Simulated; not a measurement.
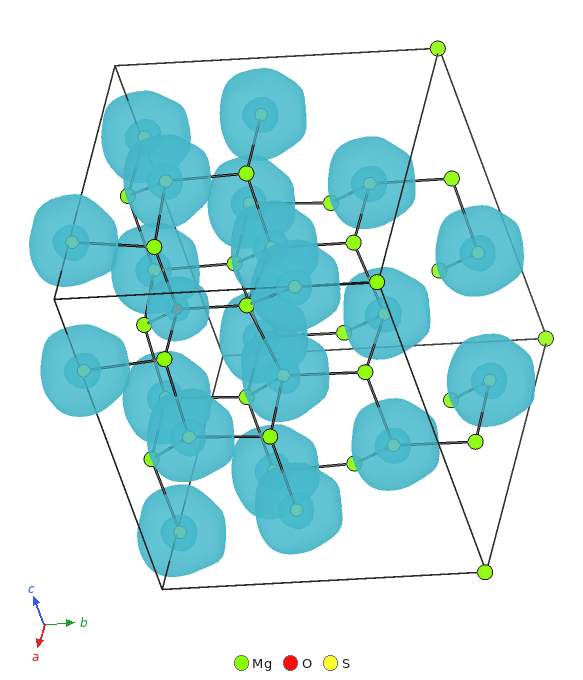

The picture shows: Mg16S15O (cell with a defect). Isosurface of the electron localisation function at 0.7 (cyan), seen at an oblique angle. Only the valence region is drawn (cores and ρ < 0.01 e/Å³ removed). Sticks mark near contacts.

These are results of DFT PBE, scalar-relativistic, plane waves, PAW, not measurements.

Core electrons are frozen (PAW), and the valence fields are smoothed inside the atomic spheres.

```
Mg O S
1.0
     5.69721    5.69721    5.69721
    -5.69721   -5.69721    5.69721
     5.69721   -5.69721   -5.69721
Mg O S
16 1 15
Direct
  0.96424 0.25000 0.75000
  0.24738 0.00260 0.75000
  0.99740 0.49740 0.49478
  0.24738 0.25000 0.50260
  0.53576 0.03576 0.53576
  0.50260 0.74738 0.75000
  0.75000 0.46424 0.75000
  0.99740 0.99478 0.99740
  0.00522 0.75262 0.25262
  0.25262 0.50522 0.25262
  0.50260 0.25000 0.24738
  0.75000 0.00260 0.24738
  0.75000 0.74738 0.50260
  0.25262 0.75262 0.00522
  0.49478 0.49740 0.99740
  0.75000 0.25000 0.96424
  0.75000 0.25000 0.75000
  0.99518 0.00643 0.75000
  0.75000 0.49518 0.50643
  0.99518 0.25000 0.50643
  0.26125 0.00482 0.50482
  0.25000 0.75000 0.75000
  0.50643 0.49518 0.75000
  0.75000 0.00643 0.99518
  0.75000 0.75000 0.25000
  0.99357 0.49357 0.23875
  0.25000 0.25000 0.25000
  0.50482 0.00482 0.26125
  0.50482 0.76125 0.50482
  0.99357 0.73875 0.99357
  0.23875 0.49357 0.99357
  0.50643 0.25000 0.99518
```

What do the ELF domains correspond to?

Answer. The surface consists of one region wrapped around O (its valence shell) and 15 regions wrapped around S (the valence shell of each), counted in one cell of 32 atoms. Regions shared between cells count once. Profiles from the grid: Mg–O (2.11 Å): the ELF peaks at about 0.85 in the valence shell of O, 0.6 Å from its nucleus, and is about 0.40 at the midpoint (a closed-shell, largely ionic contact). Mg–S (2.48 Å): the ELF peaks at about 0.90 in the valence shell of S, 1.0 Å from its nucleus, and falls to about 0.10 next to Mg (a largely ionic contact).

Does the calculation make it a metal, or give it a gap?

Answer. It is gapped, with a Kohn–Sham gap of 3.7 eV at the computed k-points, an upper bound to the gap of this method.

The PBE relaxation behind this (32 atoms in its input) took 76 s on 4 threads of Arm Neoverse V1, with a peak memory of 1.4 GiB. Command: `dft run input.yaml --threads 4 --pin off --max-ram 6144MiB --backend cpu --events-out ev --progress --plain --runs-dir out`. The host was shared, and the program was a development build.
